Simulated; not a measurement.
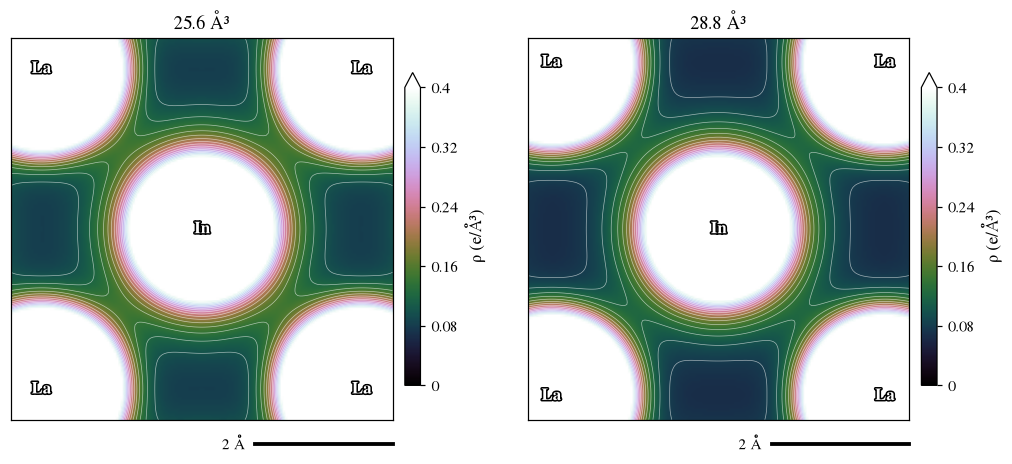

LaIn3. The valence electron density of cells scaled evenly to different volumes (given per atom above each panel), on the (010) plane of each (indices in the axes of the cell below), at one length scale and on one colour scale.

A structure from a database of computed crystals, not necessarily the ambient phase.

Method: Kohn-Sham DFT of a periodic cell, PBEsol, built-in PAW.

The density is the valence pseudo-density of a PAW calculation; it isn't the true density close to the nuclei.

The largest cell:

```
La In
1.0
     4.86768    0.00000    0.00000
     0.00000    4.86768    0.00000
     0.00000    0.00000    4.86768
La In
1 3
Direct
  0.00000 0.00000 0.00000
  0.50000 0.50000 0.00000
  0.00000 0.50000 0.50000
  0.50000 0.00000 0.50000
```

| volume (Å³/atom) | La–In contact in the plane (Å) | ρ at its midpoint (e/Å³) | pressure (GPa) | 
| --- | --- | --- | --- |
| 25.57 | 3.307 | 0.149 | 1.2 | 
| 27.75 | 3.398 | ? | ? | 
| 28.83 | 3.442 | 0.122 | −4.6 | 

Estimate the missing row, and compare with the calculation.

Over the known rows ln ρ falls by 1.48 per Å of La–In distance (the line through the two), which gives 0.130 e/Å³ at 3.398 Å; the calculation gives 0.130 e/Å³. For the pressure, a straight line in volume between the neighbouring rows gives −2.7 GPa; the calculation gives −3.1, lower because pressure rises ever faster on compression.

Cost: 3 timed runs behind this (PBEsol single point; inputs of 4 atoms) took 2.4 to 3.1 s of wall time each, on 2 threads of Arm Neoverse V2. Launch command: `dft run input.yaml --threads 2 --pin off --max-ram 5632MiB --backend cpu --events-out ev --progress --plain --runs-dir out`. The hosts were shared, and the program was a development build.
